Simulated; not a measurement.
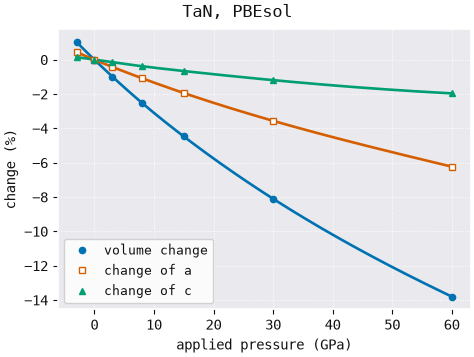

The picture above shows the volume change, change of a and change of c against applied pressure for TaN, space group P6/mmm (No. 191).

Cell as given: a = 5.205 Å, b = 5.205 Å, c = 2.904 Å, α = 90.00°, β = 90.00°, γ = 120.00°; 6 atoms.

Computed with an electronic-structure code: volume, enthalpy and cell of a crystal along a series of hydrostatic pressures at zero temperature, keeping its symmetry; changes are against the given cell; the k mesh follows the cell and the gap; plane waves with PAW datasets, Γ-centred k mesh. Level: PBEsol, no spin polarisation.

wave cutoff 420 eV; occupations Gaussian; k mesh at zero pressure 12×12×12; smearing width at zero pressure 0.1 eV.

The change of b equals the change of a.

Read off the course of the volume change.

It falls from 1.03 % at applied pressure −3 GPa to −13.80 % at 60 GPa.

How does the change of a vary with applied pressure?

It falls from 0.44 % at applied pressure −3 GPa to −6.23 % at 60 GPa.

What does the change of c do across the range?

It falls from 0.15 % at applied pressure −3 GPa to −1.96 % at 60 GPa.

Is there a gap?

No, the levels on the k mesh show a metal at every point.

Cost: 7 timed runs behind this (inputs of 6 atoms) took 1.9 to 5.1 min of wall time each (median 3.1 min), on one thread of Intel Xeon at 2.5 GHz (Skylake/Cascade Lake). Of these: PBEsol cell relaxation, 5.1 min. The hosts were shared with other jobs. The program was a development build.
